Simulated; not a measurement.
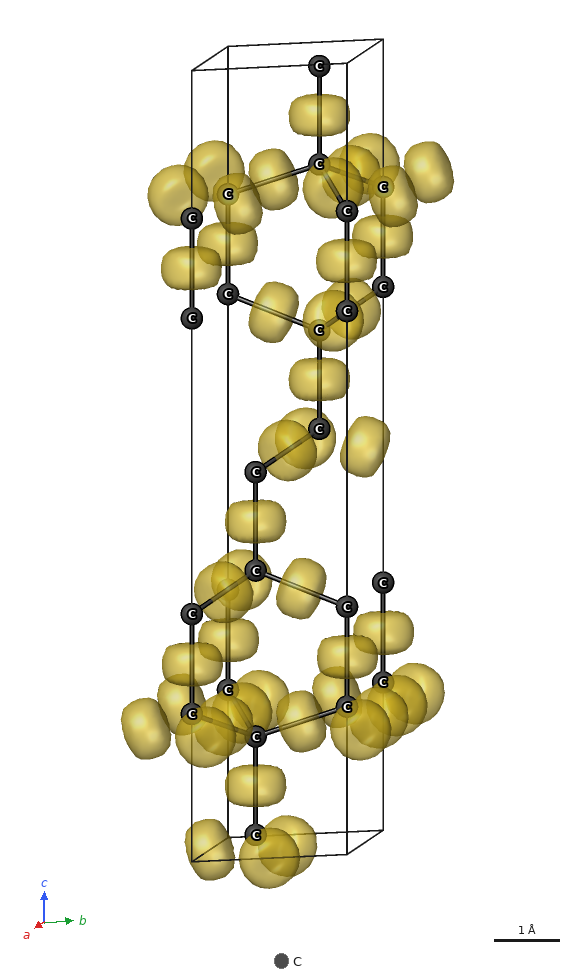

C. Isosurface of the ELF at 0.75 (yellow), seen slightly off an axis. Core shells and regions of very low density are left out. Sticks mark near contacts.

Space group P6₃/mmc.

These are results of an electronic-structure code, Kohn-Sham DFT of a periodic cell, revPBE with D3(BJ), built-in PAW, not measurements.

Input file:

```
crystal:
  lattice:
    - [2.5221, 0.0, 0.0]
    - [-1.26105, 2.1842026709, 0.0]
    - [0.0, 0.0, 12.3557]
  atoms:
    - { symbol: C, position: [0.6666666667, 0.3333333333, 0.35417] }
    - { symbol: C, position: [0.3333333333, 0.6666666667, 0.85417] }
    - { symbol: C, position: [0.6666666667, 0.3333333333, 0.14583] }
    - { symbol: C, position: [0.3333333333, 0.6666666667, 0.64583] }
    - { symbol: C, position: [0.6666666667, 0.3333333333, 0.47917] }
    - { symbol: C, position: [0.3333333333, 0.6666666667, 0.97917] }
    - { symbol: C, position: [0.6666666667, 0.3333333333, 0.02083] }
    - { symbol: C, position: [0.3333333333, 0.6666666667, 0.52083] }
    - { symbol: C, position: [0.0, 0.0, 0.8125] }
    - { symbol: C, position: [0.0, 0.0, 0.3125] }
    - { symbol: C, position: [0.0, 0.0, 0.6875] }
    - { symbol: C, position: [0.0, 0.0, 0.1875] }
hamiltonian:
  xc: revpbe
  pseudopotentials: { kind: paw }
  dispersion: d3bj
kpoints:
  mp_grid: { grid: [12, 12, 3] }
scf:
  occupations: { method: fermi_dirac, width: 0.05 }
output:
  forces: true
  stress: true
  eigenvalues: true
  write_density: true
  write_potential: true
  elf: true
  volumetric_format: npy
relax:
  f_tol: 0.01
  max_steps: 40
  cell: { stress_tol: 0.05 }
```

Command:

```sh
dft run input.yaml --threads 4 --pin off --max-ram 11264MiB --backend cpu --events-out ev --progress --plain --runs-dir out
```

Below, planes, directions and counts refer to the conventional cell (a = 2.51 Å, b = 2.51 Å, c = 12.37 Å, α = 90.00°, β = 90.00°, γ = 120.00°).

The fields are those of the relaxed geometry.

Q: What do the ELF domains correspond to?

A: The surface consists of 24 regions between bonded C–C atoms (shared pairs), counted in one cell of 12 atoms. Regions shared between cells count once.

Values along some short contacts:
C–C (1.54 Å): the ELF peaks at about 0.95 between the atoms, as expected for a shared electron pair.

Q: Does the calculation give a band gap?

A: It is gapped, with a Kohn–Sham gap of 4.5 eV on the k-point mesh, an upper bound to the gap of this method.

The revPBE+D3(BJ) cell relaxation behind this (12 atoms in its input) took 19 s (wall time) on 4 threads of Intel Xeon at 2.7 GHz, with a peak memory of 0.46 GiB. The host was shared with other jobs. The program was a development build.
